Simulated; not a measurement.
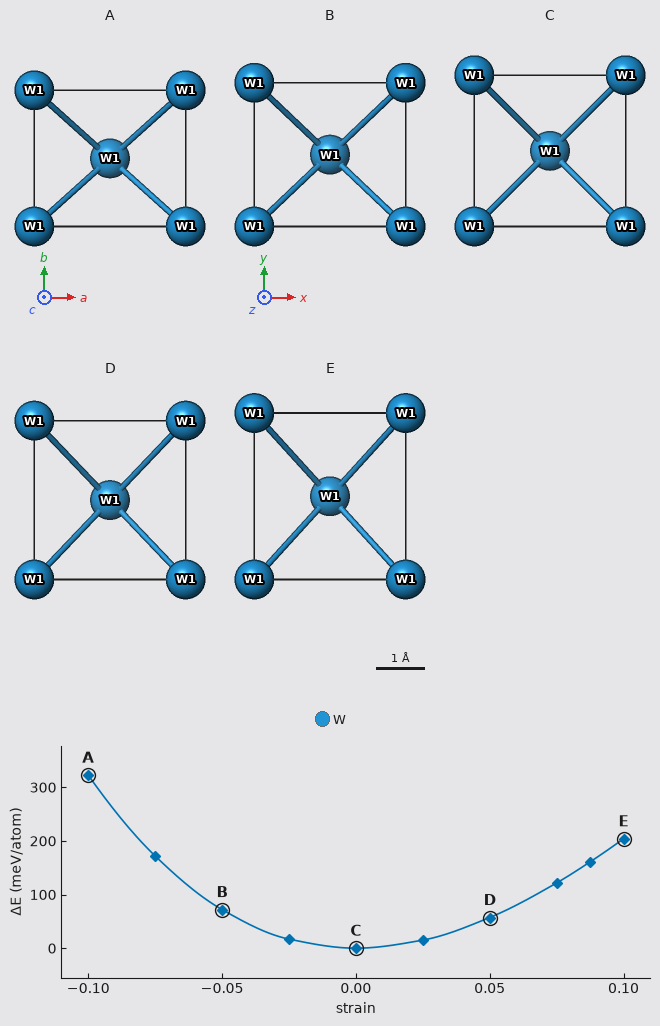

Energy scan for crystalline W (Im-3m), in which the cell is strained along y alone, with the atoms kept at their fractional coordinates. x, y and z are the Cartesian axes of the input. The lettered frames are marked on the plot. Style: ball-and-stick. Shown: the conventional cell (2 times the calculation's cell), along the c axis. Lengths and directions refer to the drawn axes.

The calculation used DFT PBE, scalar-relativistic, plane waves, PAW. Settings: plane-wave cutoff 420 eV; k-point mesh 26 × 26 × 26; occupations gaussian; smearing width 0.15 eV; no spin polarisation. Energies (free energies at the smearing named) are counted from the relaxed crystal.

**Read off the main features of the energy profile.**

The lowest computed point lies at the strain 0.00 (0 meV/atom). The end points stand at 323 meV/atom (−0.10) and 204 meV/atom (0.10). The distortion takes the space group from Im-3m to I4/mmm. At the strain −0.10 the cell of the drawing goes b 3.184 → 2.865 Å.

Run times: 10 of the runs behind this (PBE single point) took 3.3 to 14 s of wall time each (median 9.4 s), on 1 to 2 threads of AMD EPYC 7R43 (Zen 3) or Arm Neoverse V2. The hosts were shared, and the program was a development build.
